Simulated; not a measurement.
Single-point calculation of W$_{16}$S$_{31}$ (part 2 of 2)

Continued. System: W$_{16}$S$_{31}$ (defect cell, 47 atoms in the cell). Method: DFT PBE, scalar-relativistic, plane waves, PAW, spin-polarised; cutoff 420 eV, 1×1×1 k-mesh, Gaussian smearing of 0.05 eV, collinear spins. The structure derives from a Materials Project entry.

**Output, continued**
```
--- Per-component energies (eV) ---
  E_band       = -7444.180880
  E_kinetic    = 10524.412239
  E_local      = -193767.271941  (includes V_loc(G=0)·N_el)
  E_nonlocal   = 888.539961
  E_hartree    = 91800.776112
  E_xc         = -7284.944223
  E_vxc        = -6536.135181  (∫ρ·V_xc dr)
  E_paw        = -155608.526766  (= ΣΔE_a)
  E_vpaw       = -2155.274383  (= ΣTr[D̂ρ^β])
  E_aug_tail   = -0.000956  (compensation charges beyond the density's cutoff)
  E_ewald      = 59288.126288
  E_smearing   = -0.000000  (= −TS)
  E_closure    = -0.000000  (closes the sum)
  Σ components = -194158.889286   (vs F -194158.889286, Δ=0.00e0)
--- Forces (eV/Å), atoms counted from 1 ---
  atom   1  W      0.00206977    -0.00050460    -0.00014351
  atom   2  W     -0.00908750     0.00639736    -0.00561641
  atom   3  W      0.00131743    -0.00073156    -0.00482307
  atom   4  W      0.00254025     0.00027993    -0.00025103
  atom   5  W      0.00111736    -0.00007033    -0.00042874
  atom   6  W     -0.00332620     0.00242252     0.00345302
  atom   7  W      0.00236758    -0.00121155     0.00380707
  atom   8  W     -0.00096625    -0.00189756     0.00095094
  atom   9  W     -0.00619900    -0.00540838     0.00447965
  atom  10  W      0.00897714     0.00559883     0.00466815
  atom  11  W      0.00351610    -0.00338717     0.00064618
  atom  12  W     -0.00171271    -0.00199382     0.00294190
  atom  13  W      0.00102405    -0.00071590    -0.00332385
  atom  14  W      0.00008391     0.00287409     0.00381020
  atom  15  W     -0.00385043    -0.00098477     0.00344313
  atom  16  W     -0.00140965     0.00361704     0.00473835
  atom  17  S     -0.00699228    -0.00578305     0.00118886
  atom  18  S      0.00000711     0.00057417     0.00147116
  atom  19  S      0.00049698     0.00027198    -0.00033244
  atom  20  S     -0.00216793    -0.00121888    -0.00361663
  atom  21  S      0.00199723     0.00138568    -0.00041069
  atom  22  S     -0.00065385    -0.00018080    -0.00466996
  atom  23  S     -0.00033284     0.00415190     0.00263858
  atom  24  S     -0.00624637    -0.00055094     0.00170203
  atom  25  S      0.00443447     0.00124235    -0.00438243
  atom  26  S     -0.00075551     0.00109381    -0.00153371
  atom  27  S     -0.00130892     0.00398186    -0.00054540
  atom  28  S     -0.00073104    -0.00045156    -0.00215311
  atom  29  S      0.00181865     0.00097866     0.00313228
  atom  30  S     -0.00353424     0.00175187     0.00044451
  atom  31  S     -0.00122637    -0.00136743    -0.00532857
  atom  32  S      0.00080069    -0.00194208     0.00127208
  atom  33  S     -0.00327042    -0.00386512    -0.00217355
  atom  34  S      0.00198334    -0.00435266     0.00222953
  atom  35  S      0.00001981     0.00007106     0.00187233
  atom  36  S      0.00488270     0.00197855    -0.00257820
  atom  37  S     -0.00048616    -0.00277036     0.00215843
  atom  38  S     -0.00094777    -0.00038983    -0.00374783
  atom  39  S     -0.00179232     0.00015768     0.00191281
  atom  40  S      0.00249315     0.00623714     0.00066898
  atom  41  S      0.00360838     0.00034374    -0.00013559
  atom  42  S      0.00200878    -0.00059668    -0.00046775
  atom  43  S      0.00233576    -0.00224162    -0.00394001
  atom  44  S      0.00697443    -0.00283106     0.00020672
  atom  45  S     -0.00100773     0.00158542    -0.00002552
  atom  46  S      0.00166093    -0.00016422    -0.00303059
  atom  47  S     -0.00052997    -0.00138375    -0.00014837
  max |Σ_I F_I| component: 2.99e-5 eV/Å
--- Band table (eV) ---
  k-point 0 ↑: bands = ["-73.7495", "-73.7462", "-73.7462", "-73.7416", "-73.7386", "-73.7385", "-73.7146", "-73.6983", "-73.6980", "-73.6980", "-73.6937", "-73.6936", "-73.6918", "-73.6878", "-73.6780", "-73.6779", "-38.1992", "-38.1992", "-38.1608", "-38.1335", "-38.1323", "-38.1323", "-38.1095", "-38.1095", "-38.0764", "-38.0465", "-38.0283", "-38.0282", "-38.0237", "-38.0237", "-38.0074", "-38.0048", "-38.0039", "-37.9903", "-37.9902", "-37.9874", "-37.9874", "-37.9758", "-37.9684", "-37.9684",
      "-37.9653", "-37.9590", "-37.9588", "-37.9563", "-37.9391", "-37.9390", "-37.9369", "-37.9341", "-37.9335", "-37.9335", "-37.9245", "-37.9219", "-37.9219", "-37.9175", "-37.9063", "-37.9062", "-37.9027", "-37.9027", "-37.8984", "-37.8714", "-37.8607", "-37.8607", "-37.7787", "-37.7785", "-14.4712", "-13.6140", "-13.6139", "-13.5926", "-13.5800", "-13.5799", "-13.4302", "-12.8635", "-12.5813", "-12.5813", "-12.5374", "-12.5335", "-12.5334", "-12.5110", "-12.4678", "-12.4674",
      "-12.4631", "-12.4630", "-12.4410", "-12.4190", "-12.4187", "-12.4159", "-12.2608", "-12.1535", "-12.1535", "-12.1369", "-12.1367", "-12.1205", "-12.1200", "-12.1159", "-12.0892", "-6.2640", "-6.1494", "-6.1492", "-6.0566", "-5.5111", "-5.4451", "-5.4447", "-5.4386", "-5.3594", "-5.3593", "-5.2491", "-5.2293", "-5.2292", "-5.1938", "-5.1937", "-5.0714", "-5.0360", "-4.9898", "-4.9896", "-4.9644", "-4.9428", "-4.9427", "-4.8780", "-4.6742", "-4.6740",
      "-4.4393", "-4.2664", "-4.2592", "-4.2587", "-4.1813", "-4.1808", "-4.0974", "-4.0972", "-4.0810", "-3.9006", "-3.9005", "-3.8947", "-3.8759", "-3.8754", "-3.8389", "-3.6350", "-3.5913", "-3.5909", "-3.4935", "-3.4932", "-3.4054", "-3.3029", "-3.3027", "-3.2864", "-3.2603", "-3.2597", "-3.1917", "-3.1505", "-3.1043", "-3.1035", "-3.0510", "-3.0508", "-3.0335", "-2.9465", "-2.7820", "-2.7817", "-2.5702", "-2.5699", "-2.4564", "-2.4364",
      "-2.4360", "-2.4090", "-2.1561", "-2.1559", "-1.9491", "-1.8724", "-1.8717", "-1.8315", "-1.8313", "-1.8298", "-1.7856", "-1.7075", "-1.6881", "-1.6878", "-1.6848", "-1.6843", "-1.6140", "-1.5818", "-1.5093", "-1.5092", "-1.4709", "-1.4439", "-1.4436", "-1.4067", "-1.4066", "-1.1310", "-1.1306", "-1.0701", "-0.7823", "-0.7406", "-0.6824", "-0.6824", "-0.6080", "-0.6077", "-0.6064", "-0.5853", "-0.5846", "-0.4259", "-0.4257", "-0.3695",
      "-0.3674", "-0.3046", "-0.3045", "-0.1769", "0.2482", "1.5756", "1.5775", "2.5319", "2.5654", "2.5662", "2.5685", "2.5908", "2.5916", "2.6411", "2.6415", "2.6602", "2.7028", "2.7031", "2.7205", "2.7370", "2.7895", "2.7903", "2.8700", "3.0254", "3.0254", "3.0912", "3.0916", "3.1649", "3.1756", "3.1759", "3.2835", "3.3279", "3.3279", "3.4349", "3.4351", "3.4729", "3.4829", "3.4832", "3.5102", "3.5170",
      "3.5171", "3.5364", "3.5366", "3.5900", "3.6393", "3.6540", "3.6540", "3.6837", "3.7361", "3.7364", "3.8791", "4.0779", "4.0785"]
  k-point 0 ↓: bands = ["-73.7495", "-73.7462", "-73.7462", "-73.7416", "-73.7386", "-73.7385", "-73.7146", "-73.6983", "-73.6980", "-73.6980", "-73.6937", "-73.6936", "-73.6918", "-73.6878", "-73.6780", "-73.6779", "-38.1992", "-38.1992", "-38.1608", "-38.1335", "-38.1323", "-38.1323", "-38.1095", "-38.1095", "-38.0764", "-38.0465", "-38.0283", "-38.0282", "-38.0237", "-38.0237", "-38.0075", "-38.0048", "-38.0039", "-37.9903", "-37.9902", "-37.9874", "-37.9874", "-37.9758", "-37.9684", "-37.9684",
      "-37.9653", "-37.9590", "-37.9588", "-37.9563", "-37.9391", "-37.9390", "-37.9369", "-37.9341", "-37.9335", "-37.9335", "-37.9245", "-37.9219", "-37.9219", "-37.9175", "-37.9063", "-37.9062", "-37.9027", "-37.9027", "-37.8984", "-37.8714", "-37.8607", "-37.8607", "-37.7787", "-37.7785", "-14.4712", "-13.6140", "-13.6139", "-13.5926", "-13.5800", "-13.5799", "-13.4302", "-12.8635", "-12.5813", "-12.5813", "-12.5374", "-12.5335", "-12.5334", "-12.5110", "-12.4678", "-12.4674",
      "-12.4631", "-12.4630", "-12.4410", "-12.4190", "-12.4187", "-12.4159", "-12.2608", "-12.1535", "-12.1535", "-12.1369", "-12.1367", "-12.1205", "-12.1200", "-12.1159", "-12.0892", "-6.2640", "-6.1494", "-6.1492", "-6.0566", "-5.5111", "-5.4451", "-5.4447", "-5.4386", "-5.3594", "-5.3593", "-5.2491", "-5.2293", "-5.2292", "-5.1938", "-5.1937", "-5.0714", "-5.0360", "-4.9898", "-4.9896", "-4.9644", "-4.9428", "-4.9427", "-4.8780", "-4.6742", "-4.6740",
      "-4.4393", "-4.2664", "-4.2592", "-4.2587", "-4.1813", "-4.1808", "-4.0974", "-4.0972", "-4.0810", "-3.9006", "-3.9005", "-3.8947", "-3.8759", "-3.8754", "-3.8389", "-3.6350", "-3.5913", "-3.5909", "-3.4935", "-3.4932", "-3.4054", "-3.3029", "-3.3027", "-3.2864", "-3.2603", "-3.2597", "-3.1917", "-3.1505", "-3.1043", "-3.1035", "-3.0510", "-3.0508", "-3.0335", "-2.9465", "-2.7820", "-2.7817", "-2.5702", "-2.5699", "-2.4564", "-2.4364",
      "-2.4360", "-2.4090", "-2.1561", "-2.1559", "-1.9491", "-1.8724", "-1.8717", "-1.8315", "-1.8313", "-1.8298", "-1.7856", "-1.7075", "-1.6881", "-1.6878", "-1.6848", "-1.6843", "-1.6140", "-1.5818", "-1.5093", "-1.5092", "-1.4709", "-1.4439", "-1.4436", "-1.4067", "-1.4066", "-1.1310", "-1.1306", "-1.0701", "-0.7823", "-0.7406", "-0.6824", "-0.6824", "-0.6080", "-0.6077", "-0.6064", "-0.5853", "-0.5846", "-0.4259", "-0.4257", "-0.3695",
      "-0.3674", "-0.3046", "-0.3045", "-0.1769", "0.2482", "1.5756", "1.5775", "2.5319", "2.5654", "2.5662", "2.5685", "2.5908", "2.5916", "2.6411", "2.6415", "2.6602", "2.7028", "2.7031", "2.7205", "2.7370", "2.7895", "2.7903", "2.8700", "3.0254", "3.0254", "3.0912", "3.0916", "3.1649", "3.1756", "3.1759", "3.2835", "3.3279", "3.3279", "3.4349", "3.4351", "3.4729", "3.4829", "3.4832", "3.5102", "3.5170",
      "3.5171", "3.5364", "3.5366", "3.5900", "3.6393", "3.6540", "3.6540", "3.6837", "3.7361", "3.7364", "3.8791", "4.0779", "4.0785"]
--- Löwdin populations: 47 sites ---
  site symbol       q [e]    m [muB]
     0      W     13.5313    -0.0000
     1      W     13.5558    -0.0000
     2      W     13.5308     0.0000
     3      W     13.5272     0.0000
     4      W     13.5309     0.0000
     5      W     13.5313    -0.0000
     6      W     13.5308     0.0000
     7      W     13.5308     0.0000
     8      W     13.5558    -0.0000
     9      W     13.5558    -0.0000
    10      W     13.5312    -0.0000
    11      W     13.5214    -0.0000
    12      W     13.5309     0.0000
    13      W     13.5213    -0.0000
    14      W     13.5214    -0.0000
    15      W     13.5309     0.0000
    16      S      6.1236     0.0000
    17      S      6.1236     0.0000
    18      S      6.1258     0.0000
    19      S      6.1200     0.0000
    20      S      6.1257     0.0000
    21      S      6.1163    -0.0000
    22      S      6.1237     0.0000
    23      S      6.1237     0.0000
    24      S      6.1162    -0.0000
    25      S      6.1257     0.0000
    26      S      6.1235     0.0000
    27      S      6.1199     0.0000
    28      S      6.1200     0.0000
    29      S      6.1236     0.0000
    30      S      6.1163    -0.0000
    31      S      6.1071     0.0000
    32      S      6.0928     0.0000
    33      S      6.1071     0.0000
    34      S      6.1119    -0.0000
    35      S      6.1165     0.0000
    36      S      6.1255     0.0000
    37      S      6.1166     0.0000
    38      S      6.1120    -0.0000
    39      S      6.1069     0.0000
    40      S      6.1070     0.0000
    41      S      6.1071     0.0000
    42      S      6.1167     0.0000
    43      S      6.1072     0.0000
    44      S      6.1255     0.0000
    45      S      6.1255     0.0000
    46      S      6.1120    -0.0000
  spilling = 0.009360 (of n_electrons = 410.000000)
--- Bader charges: 47 sites ---
  site symbol  charge [e]  shift [e]    m [muB]
     0      W      1.3704     0.0047     0.0000
     1      W      1.1787     0.0042     0.0000
     2      W      1.3669     0.0046     0.0000
     3      W      1.3732     0.0047     0.0000
     4      W      1.3669     0.0046     0.0000
     5      W      1.3704     0.0047     0.0000
     6      W      1.3668     0.0046     0.0000
     7      W      1.3670     0.0046     0.0000
     8      W      1.1784     0.0042     0.0000
     9      W      1.1782     0.0042     0.0000
    10      W      1.3704     0.0047     0.0000
    11      W      1.3859     0.0047     0.0000
    12      W      1.3669     0.0046     0.0000
    13      W      1.3860     0.0047     0.0000
    14      W      1.3860     0.0047     0.0000
    15      W      1.3670     0.0046     0.0000
    16      S     -0.7042     0.0023     0.0000
    17      S     -0.7041     0.0023     0.0000
    18      S     -0.6919     0.0023     0.0000
    19      S     -0.6899     0.0023     0.0000
    20      S     -0.6919     0.0023     0.0000
    21      S     -0.6895     0.0024     0.0000
    22      S     -0.7041     0.0023     0.0000
    23      S     -0.7042     0.0023     0.0000
    24      S     -0.6894     0.0024     0.0000
    25      S     -0.6919     0.0023     0.0000
    26      S     -0.7041     0.0023     0.0000
    27      S     -0.6899     0.0023     0.0000
    28      S     -0.6898     0.0023     0.0000
    29      S     -0.7042     0.0023     0.0000
    30      S     -0.6895     0.0024     0.0000
    31      S     -0.6718     0.0023     0.0000
    32      S     -0.7018     0.0027     0.0000
    33      S     -0.6718     0.0023     0.0000
    34      S     -0.6857     0.0025     0.0000
    35      S     -0.6891     0.0024     0.0000
    36      S     -0.6945     0.0023     0.0000
    37      S     -0.6891     0.0024     0.0000
    38      S     -0.6858     0.0025     0.0000
    39      S     -0.6717     0.0023     0.0000
    40      S     -0.6716     0.0023     0.0000
    41      S     -0.6717     0.0023     0.0000
    42      S     -0.6892     0.0024     0.0000
    43      S     -0.6718     0.0023     0.0000
    44      S     -0.6945     0.0022     0.0000
    45      S     -0.6945     0.0022     0.0000
    46      S     -0.6858     0.0025     0.0000
  estimated error of the sums over rays = 5.1e-4 e
```

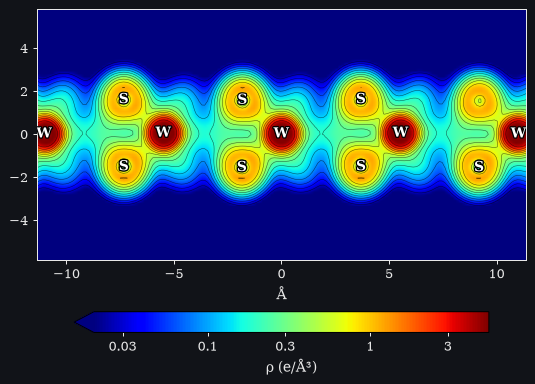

*Valence pseudo-density on the (11̄0) plane of the calculation cell, a cut from vacuum to vacuum.*

W–S (2.42 Å): the density is about 0.61 e/Å³ at the midpoint. W–S (2.43 Å): the density is about 0.61 e/Å³ at the midpoint. The density dies away to nearly zero in the vacuum. The fields are those of the smooth PAW valence density.

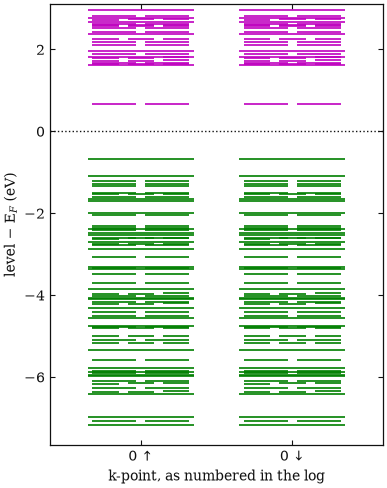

*Kohn–Sham levels near the Fermi level (dotted) at the few k-points that the log prints; levels within 0.02 eV of each other stand side by side.*

Among these points the highest filled and lowest empty levels are 1.33 eV apart, which is the gap on the mesh.

Cost: the run behind this (47 atoms in its input) took 2.5 min (wall time) on 4 threads of Intel Xeon 6975P-C (Granite Rapids), with a peak memory of 3.7 GiB. The command was `dft run input.yaml --threads 4 --pin off --max-ram 10240MiB --backend cpu --events-out ev --progress --plain --runs-dir out`. The host was shared, so the time is rough. The program was a development build.
